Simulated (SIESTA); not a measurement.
## A series of single points on GeSi

System: GeSi (4 atoms in the cell).
Method: Kohn-Sham DFT of a periodic cell, LDA, PseudoDojo 0.4 standard, converted to PSML, no spin polarisation (SIESTA 5.4.2).

The 7 runs differ only in the geometry, by an even scaling of the cell at fixed fractional positions. The structure derives from a Materials Project entry.

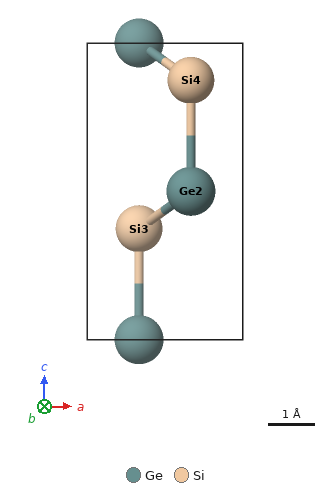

Figure 1. The structure of run 4 (ball-and-stick view of the cell of the calculation, along the b axis; atoms are numbered from 1 in the order of the input). An atom can appear more than once, as a periodic image.

**Input of run 4**
```
SystemName                      SiGe
SystemLabel                     SiGe
NumberOfSpecies                 2
NumberOfAtoms                   4
%block ChemicalSpeciesLabel
  1  32 Ge
  2  14 Si
%endblock ChemicalSpeciesLabel

LatticeConstant                 1.0 Ang
%block LatticeVectors
     3.9044512986     0.0000000000     0.0000000000
    -1.9522256493     3.3813540124     0.0000000000
     0.0000000000     0.0000000000     6.4507830000
%endblock LatticeVectors
AtomicCoordinatesFormat         Fractional
%block AtomicCoordinatesAndAtomicSpecies
     0.3333333333     0.6666666667     0.0003920000  1  Ge
     0.6666666667     0.3333333333     0.5003920000  1  Ge
     0.3333333333     0.6666666667     0.3746070000  2  Si
     0.6666666667     0.3333333333     0.8746070000  2  Si
%endblock AtomicCoordinatesAndAtomicSpecies

%block kgrid.MonkhorstPack
    8   0   0  0.0
    0   8   0  0.0
    0   0   4  0.0
%endblock kgrid.MonkhorstPack
XC.Functional                   LDA
XC.Authors                      PW92
PAO.BasisSize                   DZP
PAO.EnergyShift                 0.003 Ry
Mesh.Cutoff                     800 Ry
OccupationFunction              FD
ElectronicTemperature           0.05 eV
MaxSCFIterations                120
SCF.MustConverge                false
SCF.Mixer.Method                Pulay
SCF.Mixer.Weight                0.25
SCF.Mixer.History               8
SCF.DM.Tolerance                5.0e-05
SCF.H.Tolerance                 1.0e-03 eV
WriteForces                     true
Charge.Mulliken                 end
%block PAO.Basis
  Ge 4
  n=4 0 2
    5.960 0.000
  n=4 1 2
    8.098 0.000
  n=3 2 2
    3.189 0.000
  n=4 2 1
    8.098
%endblock PAO.Basis
```

Command:
```bash
siesta SiGe.fdf > SiGe.out 2>&1
```

Lattice vectors (Å) and fractional positions of run 4:
```
   3.904451    0.000000    0.000000
  -1.952226    3.381354    0.000000
   0.000000    0.000000    6.450783
Ge  0.333333  0.666667  0.000392
Ge  0.666667  0.333333  0.500392
Si  0.333333  0.666667  0.374607
Si  0.666667  0.333333  0.874607
```

Run 5 differs from it as follows:
```diff
-     3.9044512986     0.0000000000     0.0000000000
-    -1.9522256493     3.3813540124     0.0000000000
-     0.0000000000     0.0000000000     6.4507830000
+     3.9303093455     0.0000000000     0.0000000000
+    -1.9651546728     3.4037477379     0.0000000000
+     0.0000000000     0.0000000000     6.4935046622
```

**Results, with one run withheld**

```tsv
run	volume per atom (Å³)	free energy per atom, from the lowest run given (meV)	pressure (GPa)	gap on the mesh (eV)
1	20.014	11.60	4.15	0.37
2	20.440	3.29	2.16	0.40
3	20.866	0.00	0.37	0.44
4	21.291	1.19	−1.22	0.40
5	21.717	?	?	?
6	22.143	15.14	−3.92	0.29
7	22.569	27.08	−5.04	0.23
```

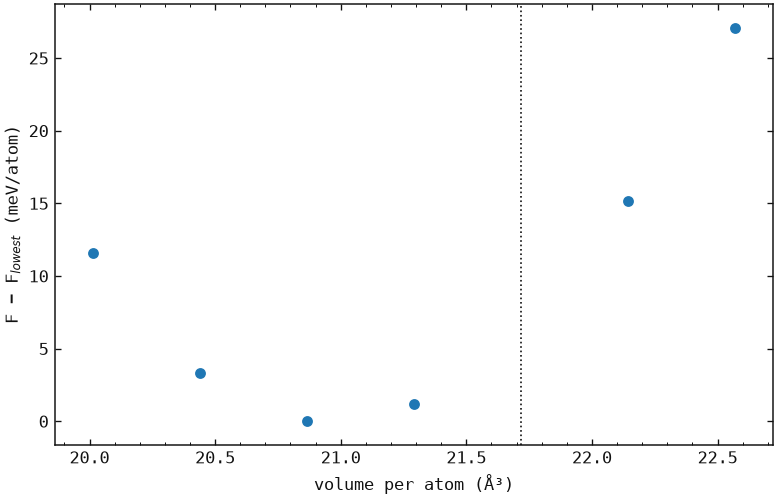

Figure 2. Free energy per atom of the runs given; the dotted line marks run 5.

Fit the runs given and predict run 5.

A cubic polynomial in V^(−2/3) (the Birch–Murnaghan form), fitted to the 6 runs given, misses them by under 0.01 meV per atom. With x = V^(−2/3) − 0.13060 Å⁻², it reads F = 0.51882 − 1303.7 x + 6.8281e+05 x² + 1.6237e+06 x³ (meV per atom). At run 5 it gives 6.38 meV per atom, and the run itself gives 6.38. The slope of the fit gives a pressure −dF/dV of −2.65 GPa there, and the run prints −2.65 GPa. The fit has its minimum at 20.958 Å³ per atom, where V d²F/dV² gives 80.8 GPa. Cell shape and fractional positions are held, so this is the stiffness under even scaling; the relaxed bulk modulus wasn't computed. The gap on the mesh lies between 0.23 eV (run 7) and 0.44 eV (run 3); run 5 has 0.34 eV. These are gaps of this functional on this mesh, which can miss the band edges; they aren't the measured gap.

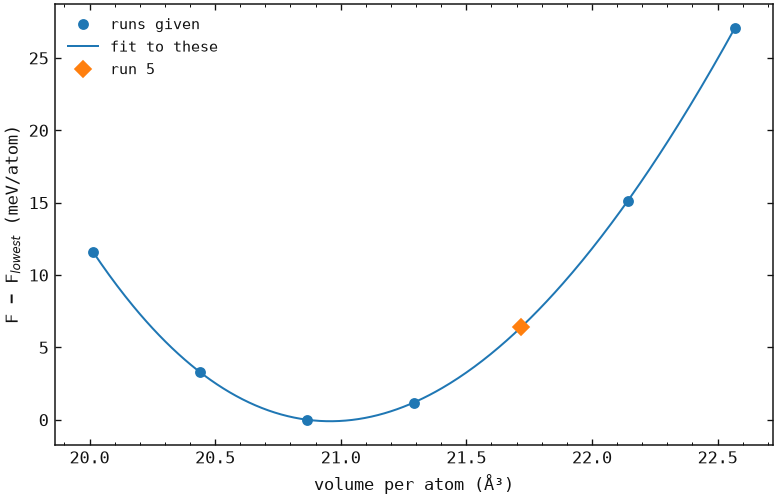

Figure 3. The fit and the withheld run.

**Some lines of the output (run 5)**
```
[...]
outcell: Cell volume (Ang**3)        :     86.8687
stepf: Fermi-Dirac step function
siesta: Etot    =     -5087.150166
siesta: FreeEng =     -5087.150249
        iscf     Eharris(eV)        E_KS(eV)     FreeEng(eV)     dDmax    Ef(eV) dHmax(eV)
siesta: E_KS(eV) =            -5087.2190
siesta: E_KS - E_eggbox =     -5087.2190
siesta: Etot    =     -5087.218979
siesta: FreeEng =     -5087.219204
siesta:         Fermi =      -4.821424
siesta: Cell volume =         86.868687 Ang**3
    Orbital volume contribution        =           4.660200 eV
```

Notes: Points of doubt noted for this run: mulliken charges mean little with such far-reaching orbitals. With a small basis of atomic orbitals these values can differ much from converged plane-wave results.

Run times: 7 timed runs behind this (LDA single point; inputs of 4 atoms) took 2.2 to 2.6 min of wall time each (median 2.4 min), on one thread of Intel Xeon Platinum 8259CL (Skylake/Cascade Lake). Launch command of the longest: `siesta < SiGe.fdf > SiGe.out 2>&1`. The hosts were shared with other jobs.
